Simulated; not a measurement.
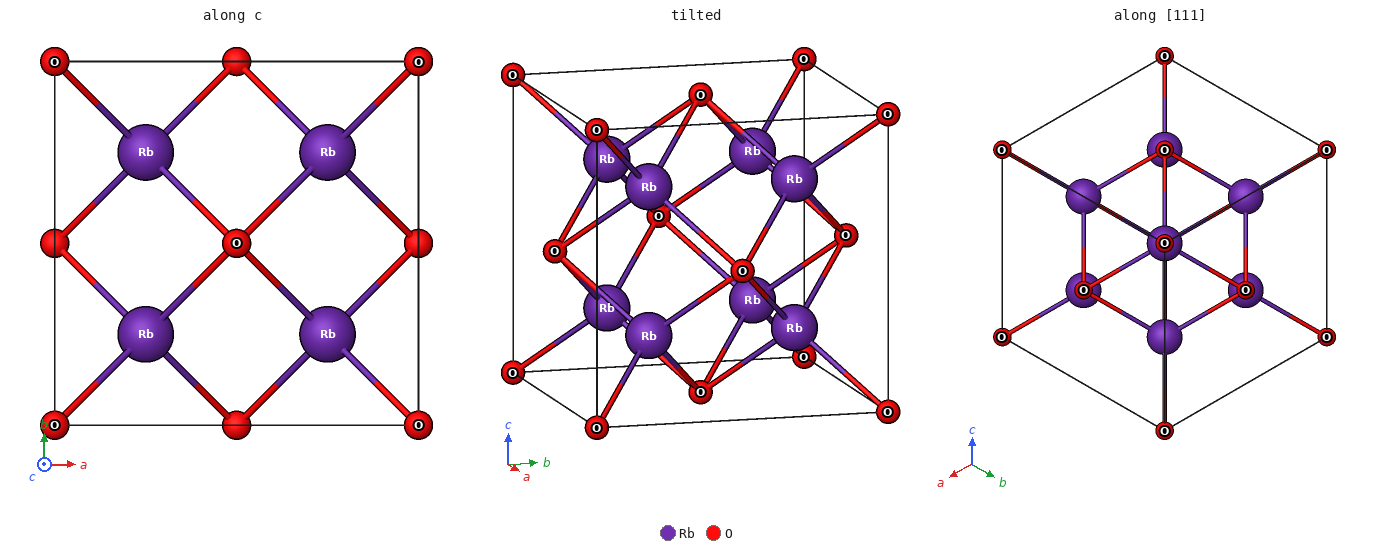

Structure drawing (ball-and-stick), viewed along the c axis, slightly off an axis and along [111]. The conventional unit cell is drawn as a box.

Read off the composition.

Answer. Rb2O. The cell holds 8 Rb, 4 O, counting shared atoms by their share.

To which lattice type does it belong?

Answer. Face-centred cubic.

Give the space group.

Answer. Fm-3m (No. 225), with Rb on 8c and O on 4a.

The cell started as a structure as deposited in the Crystallography Open Database. The cell was then strained or its atoms displaced on purpose. It was run through an electronic-structure code as a DFT input.

At this level of theory the cell isn't at rest (compressed, at 4 GPa), so its distances can differ from those at equilibrium, the more so the softer the solid.

Time and hardware: the PBE single point behind this (3 atoms in its input) took 1.2 s of wall time on one thread (processor not recorded). The program was a development build.
